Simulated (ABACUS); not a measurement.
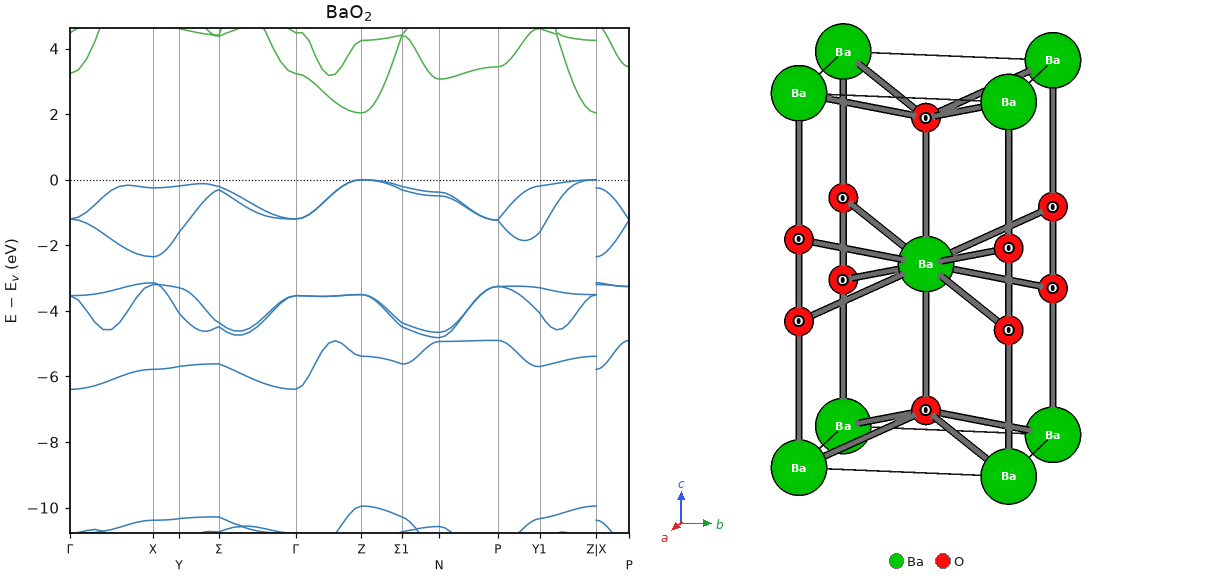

Band structure, beside the structure. Energies are counted from the top of the valence band.

The material is BaO₂, space group I4/mmm, 3 atoms in the primitive cell; a = 3.802 Å, c = 6.779 Å (tetragonal axes).

Method: LDA, GBRV ultrasoft 1.5 LDA, no spin polarisation, no spin-orbit coupling, 544 eV cutoff, Fermi-Dirac smearing of 0.05 eV (ABACUS 3.10.1).

Read off the fundamental gap and say whether it is direct.

The material is gapped. The gap along this path is 2.03 eV and direct: both edges lie at Z.

What are the direct gaps at N, P and Σ1?

The direct gaps are 3.45 eV at N, 4.67 eV at P and 4.58 eV at Σ1.

How many bands meet at the valence-band top?

Two bands meet at the valence-band top at Z: it is doubly degenerate (spin aside).

The density is read from an earlier self-consistent run, whose mesh may be coarse. Spin-orbit coupling is left out, which matters for Ba. LDA, GGA and most meta-GGA functionals understate gaps. In reduced coordinates of the cell that was run, X is (0, 0, 0.5), Y is (−0.157, 0.157, 0.5), Σ is (−0.329, 0.329, 0.329), Z is (0.5, 0.5, −0.5), Σ1 is (0.329, 0.671, −0.329), N is (0, 0.5, 0), P is (0.25, 0.25, 0.25) and Y1 is (0.5, 0.5, −0.157).

The ABACUS run behind this (3 atoms in its input, one SCF iteration) needed 20 s of wall time on 4 MPI ranks of Intel Xeon Platinum 8259CL (Skylake/Cascade Lake). Command: `OMP_NUM_THREADS=1 mpirun -np 4 abacus > log`. The host was shared with other jobs, which can slow a run.
